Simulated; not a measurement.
WTe₂: band-structure calculation (part 2 of 2)

Continued. System: WTe₂ (Pmn2₁, 12 atoms in the cell). Method: DFT HSE06, scalar-relativistic, plane waves, PAW, no spin polarisation; cutoff 420 eV, 8×4×2 k-mesh, Gaussian smearing of 0.1 eV. The structure derives from an entry of the Crystallography Open Database.

Geometry of the input (Å; fractional positions):
```
3.4833  0.0000  0.0000
0.0000  6.2643  0.0000
0.0000  0.0000  13.6349
Te 0.5000  0.7088  0.9012
Te 0.0000  0.2912  0.4012
Te 0.0000  0.6418  0.6612
Te 0.5000  0.3582  0.1612
Te 0.5000  0.1449  0.6133
Te 0.0000  0.8551  0.1133
Te 0.0000  0.2024  0.8537
Te 0.5000  0.7976  0.3537
W  0.0000  0.4596  0.0155
W  0.5000  0.5404  0.5155
W  0.5000  0.1041  -0.0007
W  0.0000  0.8959  0.4993
```

### Output, continued
```
--- Per-component energies (eV) ---
  E_band       = -2766.299431
  E_kinetic    = 3246.797339
  E_local      = -13593.044005  (includes V_loc(G=0)·N_el)
  E_nonlocal   = -2482.385332
  E_hartree    = 7891.860484
  E_xc         = -1653.278841
  E_vxc        = -1432.219762  (∫ρ·V_xc dr)
  E_exx        = -524.536986  (= α·E_x^exact, valence–valence)
  E_paw        = -71477.023428  (= ΣΔE_a)
  E_vpaw       = -3240.093657  (= ΣTr[D̂ρ^β])
  E_aug_tail   = -0.001711  (compensation charges beyond the density's cutoff)
  E_ewald      = -18814.419332
  E_core_change = -13.137027  (= ΣΔE_core)
  E_smearing   = -0.007862  (= −TS)
  E_closure    = 0.000000  (closes the sum)
  Σ components = -97419.176702   (vs F -97419.176702, Δ=-1.46e-11)
--- Forces (eV/Å), atoms counted from 1 ---
  atom   1  Te     0.00000000    -0.02044209     0.31722603
  atom   2  Te     0.00000000     0.02044209     0.31722603
  atom   3  Te     0.00000000     0.00659504    -0.61784454
  atom   4  Te     0.00000000    -0.00659504    -0.61784454
  atom   5  Te     0.00000000    -0.03572257    -0.31421756
  atom   6  Te     0.00000000     0.03572257    -0.31421756
  atom   7  Te     0.00000000     0.01989457     0.61047890
  atom   8  Te     0.00000000    -0.01989457     0.61047890
  atom   9  W      0.00000000    -0.15208713     0.02588898
  atom  10  W      0.00000000     0.15208713     0.02588898
  atom  11  W      0.00000000     0.13767830    -0.02151454
  atom  12  W      0.00000000    -0.13767830    -0.02151454
  max |Σ_I F_I| component: 3.45e-5 eV/Å
--- Stress (GPa, compression-positive) ---
        0.525909       0.000000       0.000000
        0.000000       0.229456       0.000000
        0.000000       0.000000       0.083995
  P = ⅓ Tr σ = 0.2798 GPa (2.798 kbar)
--- Band table (eV; the first three rows and the last of 30) ---
  k-point 0: bands = ["-65.0309", "-65.0309", "-64.9836", "-64.9836", "-28.0884", "-28.0884", "-28.0191", "-28.0191", "-27.9644", "-27.9643", "-27.8546", "-27.8546", "-27.7848", "-27.7848", "-27.6082", "-27.6081", "-26.6128", "-26.6121", "-26.5943", "-26.5937", "-26.5935", "-26.5933", "-26.5776", "-26.5775", "-26.5723", "-26.5718", "-26.5498", "-26.5495", "-26.5491", "-26.5467", "-26.5431", "-26.5426", "-26.5265", "-26.5263", "-26.5163", "-26.5140", "-26.4328", "-26.4327", "-26.4129", "-26.4125", "-26.4074", "-26.4074", "-26.3872", "-26.3870", "-26.3648", "-26.3646", "-26.3392", "-26.3390", "-26.3149", "-26.3149", "-26.3114", "-26.3113", "-26.2916", "-26.2915", "-26.2869", "-26.2868", "-1.9651", "-1.5568", "-0.7769", "-0.0606", "0.4032", "0.6345", "0.7019", "0.9671", "5.6768", "5.8696", "6.2338", "6.9942", "7.3428", "7.5578", "7.9745", "8.1376", "8.6906", "9.9009", "9.9739", "9.9769", "10.0110", "10.0426", "10.4120", "10.7366", "10.9909", "11.0379", "11.3697", "11.5865", "11.8573", "12.0743", "12.3058", "12.5163", "12.6603", "12.8322", "13.0297", "13.0980", "14.3122", "14.3516", "14.3875", "14.5469", "14.7454", "15.5106", "15.5668", "15.8275", "16.0205", "16.3268", "16.6868", "16.7520", "16.9040", "17.3045", "17.3717", "17.5888", "17.9158", "18.1752", "18.3813"]
  k-point 1: bands = ["-65.0309", "-65.0309", "-64.9836", "-64.9836", "-28.0884", "-28.0884", "-28.0191", "-28.0191", "-27.9643", "-27.9643", "-27.8546", "-27.8546", "-27.7847", "-27.7847", "-27.6082", "-27.6082", "-26.6125", "-26.6125", "-26.5940", "-26.5940", "-26.5934", "-26.5934", "-26.5775", "-26.5775", "-26.5721", "-26.5721", "-26.5497", "-26.5497", "-26.5479", "-26.5479", "-26.5429", "-26.5429", "-26.5264", "-26.5264", "-26.5151", "-26.5151", "-26.4327", "-26.4327", "-26.4127", "-26.4127", "-26.4074", "-26.4074", "-26.3871", "-26.3871", "-26.3647", "-26.3647", "-26.3391", "-26.3391", "-26.3149", "-26.3149", "-26.3113", "-26.3113", "-26.2915", "-26.2915", "-26.2869", "-26.2869", "-1.8077", "-1.8077", "-0.3710", "-0.3710", "0.4365", "0.4365", "0.9100", "0.9100", "6.0031", "6.0031", "6.3046", "6.3046", "7.2649", "7.2649", "8.2214", "8.2214", "9.5422", "9.5422", "9.9653", "9.9653", "9.9947", "9.9947", "10.3879", "10.3879", "11.0932", "11.0932", "11.4315", "11.4315", "12.1079", "12.1079", "12.2092", "12.2092", "12.9026", "12.9026", "13.0090", "13.0090", "14.3985", "14.3985", "14.4305", "14.4305", "15.1073", "15.1073", "15.7021", "15.7021", "15.9031", "15.9031", "17.0490", "17.0490", "17.2010", "17.2010", "17.3209", "17.3209", "18.1892", "18.1892", "18.4248"]
  k-point 2: bands = ["-65.0309", "-65.0309", "-64.9835", "-64.9835", "-28.0920", "-28.0920", "-28.0192", "-28.0191", "-27.9649", "-27.9648", "-27.8532", "-27.8532", "-27.7843", "-27.7843", "-27.6034", "-27.6033", "-26.6127", "-26.6120", "-26.5943", "-26.5937", "-26.5934", "-26.5933", "-26.5775", "-26.5774", "-26.5724", "-26.5719", "-26.5498", "-26.5496", "-26.5488", "-26.5468", "-26.5431", "-26.5428", "-26.5265", "-26.5263", "-26.5160", "-26.5138", "-26.4329", "-26.4328", "-26.4130", "-26.4127", "-26.4076", "-26.4075", "-26.3874", "-26.3872", "-26.3646", "-26.3645", "-26.3392", "-26.3390", "-26.3159", "-26.3157", "-26.3117", "-26.3116", "-26.2931", "-26.2930", "-26.2872", "-26.2871", "-1.7247", "-1.3145", "-0.6418", "-0.2141", "0.0404", "0.2211", "0.5594", "0.9061", "5.5530", "6.3165", "7.0412", "7.2493", "7.4433", "7.7974", "7.9097", "8.3715", "9.0428", "9.3002", "9.9988", "10.0733", "10.0916", "10.2092", "10.2156", "10.4288", "10.8492", "10.9736", "11.2708", "11.5796", "11.7414", "11.9760", "12.1012", "12.2412", "12.4318", "12.5163", "12.5643", "13.0177", "13.9734", "14.0921", "14.1987", "14.2159", "14.6929", "15.3970", "15.6482", "16.2146", "16.2425", "16.4247", "16.6986", "16.9276", "17.1536", "17.2613", "17.5843", "17.6882", "17.6965", "18.1224", "18.6877"]
  k-point 29: bands = ["-65.0048", "-65.0048", "-65.0034", "-65.0034", "-28.1588", "-28.1588", "-28.1514", "-28.1514", "-27.9342", "-27.9342", "-27.9255", "-27.9255", "-27.6879", "-27.6879", "-27.6855", "-27.6855", "-26.5984", "-26.5984", "-26.5923", "-26.5923", "-26.5819", "-26.5819", "-26.5779", "-26.5779", "-26.5670", "-26.5670", "-26.5548", "-26.5548", "-26.5390", "-26.5390", "-26.5300", "-26.5300", "-26.5210", "-26.5210", "-26.5179", "-26.5179", "-26.4109", "-26.4109", "-26.4082", "-26.4082", "-26.3862", "-26.3862", "-26.3830", "-26.3830", "-26.3690", "-26.3690", "-26.3469", "-26.3469", "-26.3136", "-26.3136", "-26.3076", "-26.3076", "-26.2914", "-26.2914", "-26.2867", "-26.2867", "0.6220", "0.6220", "0.7363", "0.7363", "1.1628", "1.1628", "1.1932", "1.1932", "5.8233", "5.8233", "5.8735", "5.8735", "7.2424", "7.2424", "7.3185", "7.3185", "8.6013", "8.6013", "8.8372", "8.8372", "9.8473", "9.8473", "9.8712", "9.8712", "10.2531", "10.2531", "10.3043", "10.3043", "10.7662", "10.7662", "10.9183", "10.9183", "11.5890", "11.5890", "11.6689", "11.6689", "14.8744", "14.8744", "15.0439", "15.0439", "15.4418", "15.4418", "15.5379", "15.5379", "15.9335", "15.9335", "16.1091", "16.1091", "17.2263", "17.2263", "17.3424", "17.3424", "17.8724", "17.8724", "18.0060"]
--- Löwdin populations: 12 sites ---
  site symbol       q [e]
     0     Te     16.0283
     1     Te     16.0283
     2     Te     15.9158
     3     Te     15.9158
     4     Te     16.0233
     5     Te     16.0233
     6     Te     15.9227
     7     Te     15.9227
     8      W     13.8087
     9      W     13.8087
    10      W     13.8103
    11      W     13.8103
  spilling = 0.005337 (of n_electrons = 184.000000)
```

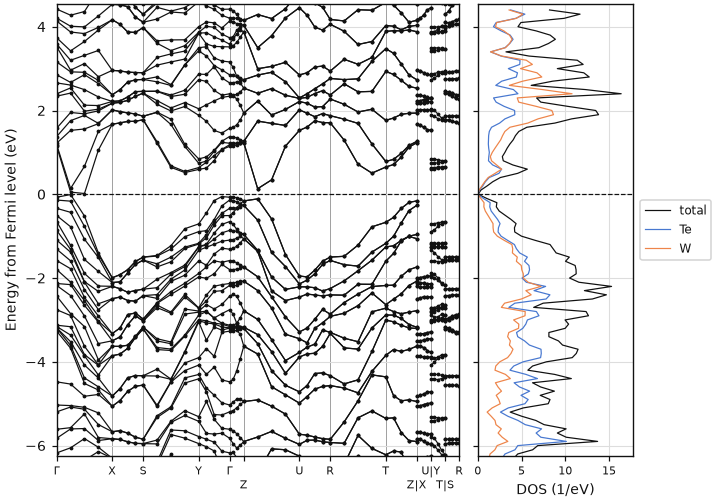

*Band structure along Γ–X–S–Y–Γ–Z–U–R–T–Z|X–U|Y–T|S–R and density of states (projected on Löwdin-orthogonalised atomic shells), with energies from the Fermi level.*

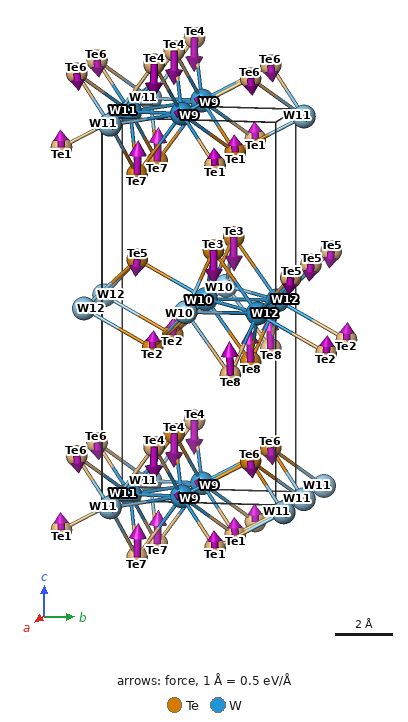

*Forces on the atoms as pink arrows (ball-and-stick view of the cell of the calculation, seen slightly off an axis; neighbours outside the cell are drawn fainter; atoms are numbered from 1 in the order of the input).*

The largest act on Te3, Te4 (0.62 eV/Å); Te7, Te8 (0.61 eV/Å); Te1, Te2, Te5, Te6 (0.32 eV/Å). The geometry is not a stationary point of this energy.

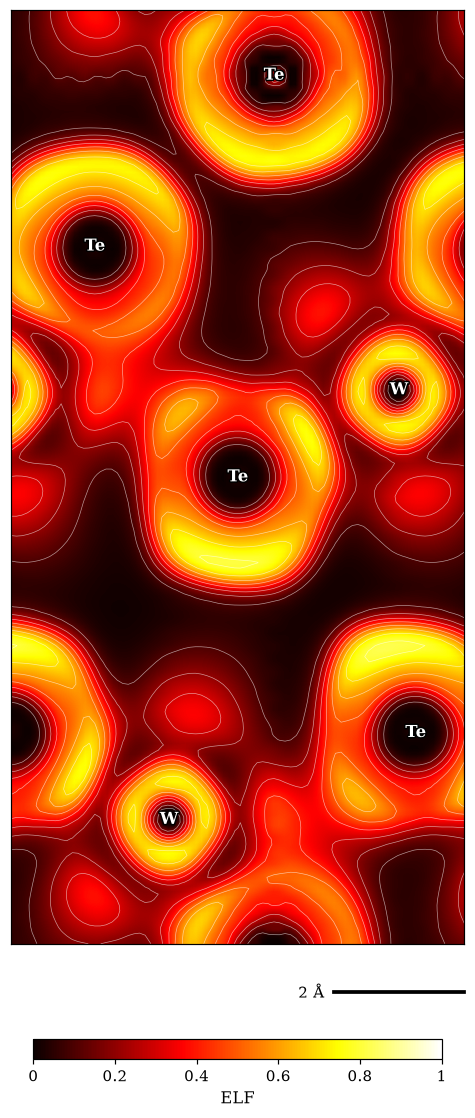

*ELF on the (100) plane of the conventional cell.*

Atoms in the plane: Te and W. The strong features right at W lie inside the PAW spheres (semicore, d or f shells) and say nothing about bonding. In a PAW calculation such maps are meaningful between the atoms, not at the nuclei.

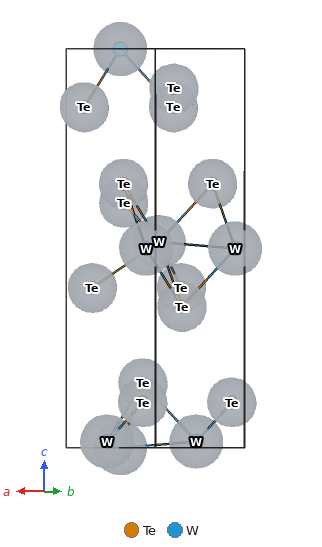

*Isosurface of the valence electron density at 1 e/Å³ (grey), seen along [110]. Sticks mark near contacts. The outline is the cell set on symmetry axes.*

At this value the density breaks into separate islands; it holds about 65 % of the electrons treated as valence (semicore included). It is pinched off along the Te–W (2.71 Å), W–W (2.84 Å) and Te–W (2.81 Å) contacts. On the grid the lowest density along these lines, outside the cores, is 0.47 e/Å³ (Te–W, 2.71 Å), 0.43 e/Å³ (W–W, 2.84 Å) and 0.41 e/Å³ (Te–W, 2.81 Å).

The HSE06 single point behind this (12 atoms in its input) took 29 min of wall time on 8 threads of Arm Neoverse V2. Command: `dft run input.yaml --threads 8 --pin off --max-ram 22528MiB --backend cpu --events-out ev --progress --plain --runs-dir out`. The host was shared with other jobs. The program was a development build.
